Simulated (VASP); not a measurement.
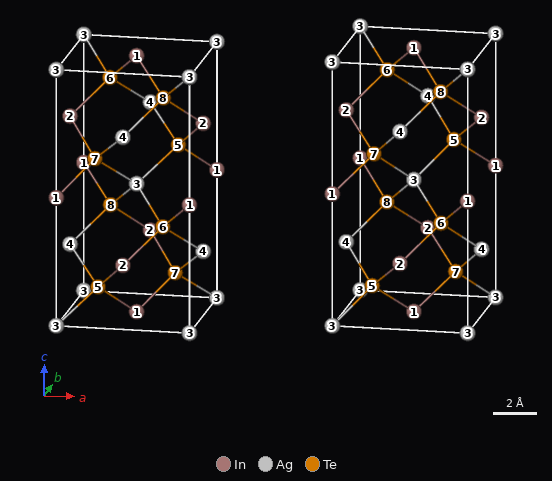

Two geometries of a crystal of InAgTe₂ (set up in I-42d), drawn at one scale. One is the start of a relaxation, the other its converged end. Style: ball-and-stick. Shown: the conventional cell (2 times the calculation's cell), slightly off an axis. Lengths and directions refer to the drawn axes.

All numbers below come from VASP 6.6.1, Kohn-Sham DFT of a periodic cell, PBE, VASP PAW PBE potentials, minimal. Settings: plane-wave cutoff 300 eV; k-point mesh 4 × 4 × 4; occupations gaussian; smearing width 0.03 eV; no spin polarisation.

**Which of the two is the end point?**

The right one is the relaxed one. The run lets cell and atoms move. The largest moves relative to the cell, 0.12 Å, are those of Te5, Te6, Te7 and Te8. Te5 goes along −a. In and Ag stay in place. Cell: a = b 6.467 → 6.572 Å (+1.6 %), c 12.633 → 13.013 Å (+3.0 %). Volume +6.4 %. Among the contacts that change: In1–Te5 2.735 → 2.862 Å, Ag3–Te5 2.824 → 2.812 Å. Among the angles between lasting bonds that change: Ag3–Te6–Ag4 106.3° → 110.6°, In1–Te6–In2 111.4° → 107.8°, Te5–Ag3–Te7 112.0° → 109.3°. The space group stays I-42d (No. 122). Over 12 geometry steps the energy falls by 0.384 eV per cell of the calculation. Largest force component: 0.98 eV/Å at the start, 0.0057 eV/Å at the end. Pressure: 3.50 GPa at the start and 0.00 GPa at the end.

Timing: the PBE cell relaxation behind this (8 atoms in its input) took 6.4 min of wall time on 2 MPI ranks of AMD EPYC 7R13 (Zen 3). The command was `mpirun -np 2 vasp_std > vasp.out`. The host was shared with other jobs, which can slow a run.
